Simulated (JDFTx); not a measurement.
# Mo: geometry relaxation

System: Mo (I4/mmm, 1 atom in the cell).
Method: Kohn-Sham DFT of a periodic cell, PBE, PseudoDojo-SR-PBE-0.5-standard, no spin polarisation (JDFTx 1.7.0 (patched build)).

The structure derives from a Materials Project entry. It belongs to a series of runs on one base structure; here: relaxed cell strained by 0.01 in Voigt component 1.

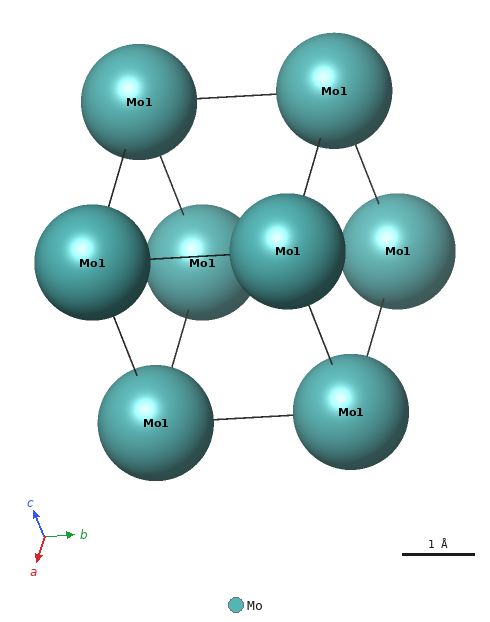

Fig. 1: The structure as given in the input (spheres-only view of the cell of the calculation, seen at an oblique angle; atoms are numbered from 1 in the order of the input).

The input:
```
lattice \
   -3.0169710063     3.0169710063     3.0169710063 \
    2.9871000063    -2.9871000063     2.9871000063 \
    2.9871000063     2.9871000063    -2.9871000063
coords-type Lattice
ion Mo     0.0000000000     0.0000000000     0.0000000000 1

ion-species pseudo/Mo.upf
elec-cutoff 40
elec-ex-corr gga-PBE
kpoint-folding 12 12 12
elec-smearing Fermi 0.0018374661
elec-n-bands 13
electronic-SCF nIterations 100 energyDiffThreshold 1e-10
electronic-minimize nIterations 30 energyDiffThreshold 1e-7
forces-output-coords Cartesian
ionic-minimize nIterations 20 energyDiffThreshold 1e-8 knormThreshold 2e-5

dump-name run.$VAR
dump End Ecomponents EigStats BandEigs Kpoints Forces Stress
```

Machine: 1 thread of Intel Xeon (Granite Rapids), 16 GiB of memory available, shared host.

Launch command:
```bash
jdftx -c 1 -i Mo.in -o Mo.out
```

What the program printed:
```
*************** JDFTx 1.7.0 (patched build) ***************

Input parsed successfully to the following command list (including defaults):
[... the input with its defaults ...]

---------- Setting up symmetries ----------

Found 16 point-group symmetries of the bravais lattice
Found 16 space-group symmetries with basis
Applied RMS atom displacement 0 bohrs to make symmetries exact.

---------- Initializing the Grid ----------
R =
[     -3.01697      3.01697      3.01697  ]
[       2.9871      -2.9871       2.9871  ]
[       2.9871       2.9871      -2.9871  ]
unit cell volume = 107.679
G =
[ 4.95732e-17    1.05172    1.05172  ]
[    1.04131 -5.19459e-18    1.05172  ]
[    1.04131    1.05172 -5.19459e-18  ]
Minimum fftbox size, Smin = [  32  32  32  ]
Chosen fftbox size, S = [  32  32  32  ]

---------- Exchange Correlation functional ----------
Initalized PBE GGA exchange.
Initalized PBE GGA correlation.

---------- Setting up pseudopotentials ----------
Width of ionic core gaussian charges (only for fluid interactions / plotting) set to 0

Reading pseudopotential file 'pseudo/Mo.upf':
  'Mo' pseudopotential, 'PBE' functional
  Generated using ONCVPSP code by D. R. Hamann
  14 valence electrons, 4 orbitals, 6 projectors, 1001 radial grid points, with lMax = 2
    4S    l: 0   occupation:  2.0   eigenvalue: -2.364714
    4P    l: 1   occupation:  6.0   eigenvalue: -1.414320
    4D    l: 2   occupation:  5.0   eigenvalue: -0.137921
    5S    l: 0   occupation:  1.0   eigenvalue: -0.150182
  Core radius for overlap checks: 1.35 bohrs.

Initialized 1 species with 1 total atoms.

Folded 1 k-points by 12x12x12 to 1728 k-points.

---------- Setting up k-points, bands, fillings ----------
Reduced to 163 k-points under symmetry.
Computing the number of bands and number of electrons
Calculating initial fillings.
nElectrons:  14.000000   nBands: 13   nStates: 163

----- Setting up reduced wavefunction bases (one per k-point) -----
average nbasis = 1301.168 , ideal nbasis = 1301.112

---------- Setting up ewald sum ----------
Optimum gaussian width for ewald sums = 1.871282 bohr.
Real space sum over 2197 unit cells with max indices [  6  6  6  ]
Reciprocal space sum over 2197 terms with max indices [  6  6  6  ]

---------- Allocating electronic variables ----------
Initializing wave functions:  linear combination of atomic orbitals
Note: number of bands (13) exceeds available atomic orbitals (10)
Mo pseudo-atom occupations:   s ( 2 2 )  p ( 6 )  d ( 4 )
	FillingsUpdate:  mu: +0.775648232  nElectrons: 14.000000
LCAOMinimize: Iter:   0  F: -68.4486597564404349  |grad|_K:  1.941e-04  alpha:  1.000e+00
	FillingsUpdate:  mu: +0.772456190  nElectrons: 14.000000
LCAOMinimize: Iter:   1  F: -68.4490035548559348  |grad|_K:  3.567e-06  alpha:  6.687e-01  linmin:  2.270e-03  cgtest: -2.820e-03
	FillingsUpdate:  mu: +0.772458617  nElectrons: 14.000000
LCAOMinimize: Iter:   2  F: -68.4490037261531654  |grad|_K:  1.430e-07  alpha:  9.776e-01  linmin: -3.745e-03  cgtest:  1.936e-02
	FillingsUpdate:  mu: +0.772458383  nElectrons: 14.000000
LCAOMinimize: Iter:   3  F: -68.4490037263642819  |grad|_K:  1.082e-08  alpha:  7.529e-01  linmin:  4.242e-03  cgtest: -1.678e-02
LCAOMinimize: Converged (|Delta F|<1.000000e-06 for 2 iters).

-------- Electronic minimization -----------
Will mix electronic density at each iteration.
	FillingsUpdate:  mu: +0.772458383  nElectrons: 14.000000
	FillingsUpdate:  mu: +0.767208345  nElectrons: 14.000000
SCF: Cycle:  0   F: -68.469806415234373   dF: -2.080e-02   |Residual|: 2.183e-02   |deigs|: 4.671e-01
	FillingsUpdate:  mu: +0.766015191  nElectrons: 14.000000
SCF: Cycle:  1   F: -68.469977894951512   dF: -1.715e-04   |Residual|: 1.147e-02   |deigs|: 9.998e-03
	FillingsUpdate:  mu: +0.765140680  nElectrons: 14.000000
SCF: Cycle:  2   F: -68.469987601490331   dF: -9.707e-06   |Residual|: 8.307e-04   |deigs|: 2.798e-03
	FillingsUpdate:  mu: +0.765197711  nElectrons: 14.000000
SCF: Cycle:  3   F: -68.469988083664504   dF: -4.822e-07   |Residual|: 3.597e-04   |deigs|: 5.471e-04
	FillingsUpdate:  mu: +0.765204120  nElectrons: 14.000000
SCF: Cycle:  4   F: -68.469988157642035   dF: -7.398e-08   |Residual|: 6.150e-05   |deigs|: 2.419e-04
	FillingsUpdate:  mu: +0.765201079  nElectrons: 14.000000
SCF: Cycle:  5   F: -68.469988172850094   dF: -1.521e-08   |Residual|: 1.532e-05   |deigs|: 1.874e-04
	FillingsUpdate:  mu: +0.765199512  nElectrons: 14.000000
SCF: Cycle:  6   F: -68.469988176243618   dF: -3.394e-09   |Residual|: 9.749e-06   |deigs|: 1.793e-04
	FillingsUpdate:  mu: +0.765200664  nElectrons: 14.000000
SCF: Cycle:  7   F: -68.469988177104085   dF: -8.605e-10   |Residual|: 5.311e-06   |deigs|: 1.902e-04
	FillingsUpdate:  mu: +0.765200201  nElectrons: 14.000000
SCF: Cycle:  8   F: -68.469988177339133   dF: -2.350e-10   |Residual|: 2.555e-06   |deigs|: 2.021e-04
	FillingsUpdate:  mu: +0.765200102  nElectrons: 14.000000
SCF: Cycle:  9   F: -68.469988177410784   dF: -7.165e-11   |Residual|: 6.014e-06   |deigs|: 3.319e-04
	FillingsUpdate:  mu: +0.765200269  nElectrons: 14.000000
SCF: Cycle: 10   F: -68.469988177430949   dF: -2.017e-11   |Residual|: 2.019e-06   |deigs|: 6.140e-04
SCF: Converged (|Delta E|<1.000000e-10 for 2 iters).

Setting wave functions to eigenvectors of Hamiltonian

# Stress tensor in Cartesian coordinates [Eh/a0^3]:
[  0.000162311            0            0  ]
[            0   4.7945e-05            0  ]
[            0            0   4.7945e-05  ]

# Ionic positions in lattice coordinates:
ion Mo   0.000000000000000   0.000000000000000   0.000000000000000 1

# Forces in Cartesian coordinates:
force Mo  -0.000000000000000   0.000000000000000   0.000000000000000 1

# Energy components:
   Eewald =      -59.4997350852440476
       EH =        9.0294877885063585
     Eloc =      -40.3271712457717655
      Enl =        8.6043816391563563
      Exc =      -10.3028392257717538
 Exc_core =        1.8088077011951256
       KE =       22.2171734310833919
-------------------------------------
     Etot =      -68.4698949968463353
       TS =        0.0000931805846164
-------------------------------------
        F =      -68.4699881774309489

IonicMinimize: Iter:   0  F: -68.469988177430949  |grad|_K:  0.000e+00
IonicMinimize: Converged (|grad|_K<2.000000e-05).

#--- Lowdin population analysis ---
# oxidation-state Mo +0.074

Dumping 'run.eigStats' ...
	eMin: -1.485592 at state 0 ( [ +0.000000 +0.000000 +0.000000 ] spin 0 )
	HOMO: +0.764242 at state 64 ( [ +0.083333 +0.250000 -0.166667 ] spin 0 )
	mu  : +0.765200
	LUMO: +0.765225 at state 135 ( [ +0.250000 +0.333333 -0.250000 ] spin 0 )
	eMax: +1.537718 at state 4 ( [ +0.000000 +0.000000 +0.333333 ] spin 0 )
	HOMO-LUMO gap: +0.000984
	Optical gap  : +0.017146 at state 135 ( [ +0.250000 +0.333333 -0.250000 ] spin 0 )
Done!
```

Results in brief:

```tsv
quantity	value
outcome	converged
space group (tolerance 0.01 Å)	I4/mmm (139)
electrons treated	14
free energy	−1863.1633 eV
Fermi energy	20.822 eV
gap on the k-point mesh	none (metallic)
pressure	−2.53 GPa
final volume	15.96 Å³
largest force (length of the vector)	under 0.001 eV/Å
wall time	35 s
peak memory	0.14 GiB
```
